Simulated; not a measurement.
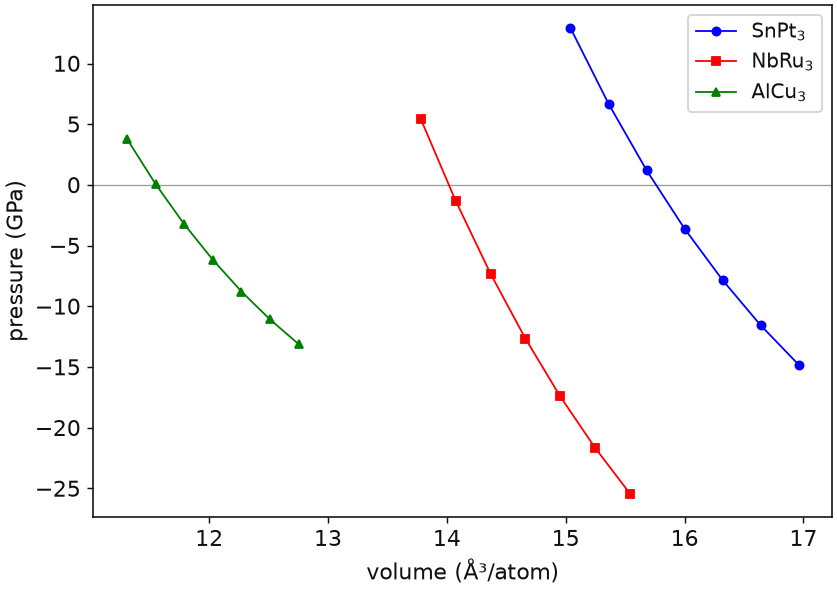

Method: plane-wave DFT, no spin polarisation; energies at scaled volumes of the given cell, shape and fractions fixed, counted from the fit's minimum, third-order Birch-Murnaghan fit. Level: LDA.

- k mesh: 7×7×7
- occupations: Fermi–Dirac
- smearing width: 0.05 eV
- potentials: built-in PAW
- wave cutoff: 420 eV
- density cutoff: 1680 eV

Pressure against volume, with one curve for each compound, for AlCu₃, NbRu₃ and SnPt₃ (all in space group Pm-3m (No. 221)).

The fitted equilibrium volumes, smallest first, are AlCu₃ 11.554, NbRu₃ 14.014, SnPt₃ 15.757 Å³/atom. The fitted bulk moduli, smallest first, are AlCu₃ 168.0, SnPt₃ 245.1, NbRu₃ 311.1 GPa. For SnPt₃, the pressure falls from 12.92 GPa at volume 15.04 Å³/atom to −14.81 GPa at 16.96 Å³/atom, and changes sign near 15.76 Å³/atom. For NbRu₃, the pressure falls from 5.42 GPa at volume 13.78 Å³/atom to −25.42 GPa at 15.54 Å³/atom, and changes sign near 14.02 Å³/atom. For AlCu₃, the pressure falls from 3.78 GPa at volume 11.31 Å³/atom to −13.12 GPa at 12.75 Å³/atom, and changes sign near 11.55 Å³/atom.

Keep in mind: spin-orbit coupling left out, heavy elements (SnPt3).

Run times: 3 timed runs behind this (LDA equation of state; inputs of 4 atoms) needed 9.6 to 14 s of wall time each, on 2 threads of Arm Neoverse V1 or Arm Neoverse V2. The hosts were shared, and the program was a development build.
